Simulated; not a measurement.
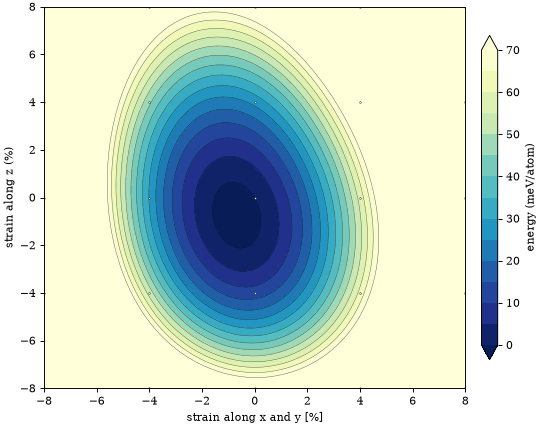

AlAs (P6_3mc, No. 186; 4 atoms in the cell). 
- The cell is strained homogeneously, by one strain along x and y and another along z, with fractional coordinates fixed (x along [1 0 0], z along [0 0 1] of the conventional cell).
- Coordinates scanned: (1) strain along x and y; (2) strain along z.
- Grid: 5 × 5 points.
- Points are written as (first, second).
- Energies: meV/atom, counted from the lowest grid point.
- The reference cell is the one listed in the database, not relaxed at this level.
- All numbers below come from DFT LDA, scalar-relativistic, plane waves, PAW. Settings: cutoff 420 eV, k-mesh 12×12×4 in the order of the run's cell vectors, gaussian smearing 0.05 eV, no spin polarisation.

Drawn: filled contours, dots at the grid points, one colour for all values above the top of the scale. Between grid points the surface is interpolated.

**Estimate the clamped-ion elastic constants that this map fixes.**

With the cell volume of 91.3 Å³, the curvatures of the interpolated surface at its minimum give C₁₁ + C₂₂ + 2C₁₂ ≈ 410 GPa, C₃₃ ≈ 183 GPa and C₁₃ + C₂₃ ≈ 42 GPa (clamped ions, Cartesian axes of the cell). A stretch of 1 % along z with free sides (kept equal in x and y) would change the in-plane lengths by about −0.10 %.
